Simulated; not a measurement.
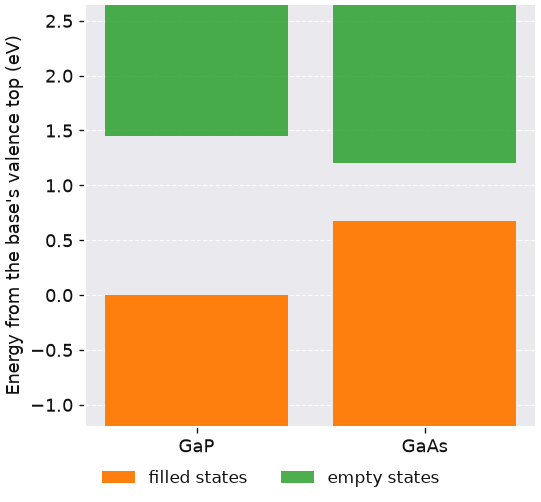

Band line-up at the interface of GaP(111) with a film of GaAs(111) strained to its plane (in-plane strains −3.9 and −3.9 %); bulk band edges are aligned through the mean electrostatic potential of the relaxed stack. Level of theory: DFT PBEsol, scalar-relativistic, plane waves, PAW.

Q: What are the offsets and the type of line-up?

A: Going from GaP to GaAs, the valence top moves by 0.68 eV and the conduction bottom by −0.25 eV. The line-up is type I (straddling): both edges of GaAs lie inside the gap of GaP, so electrons and holes both collect in GaAs.

Q: What are the two gaps?

A: The gap of GaP is 1.45 eV and that of the strained GaAs 0.53 eV.

Semilocal gaps are too small, which bears most on the conduction side.
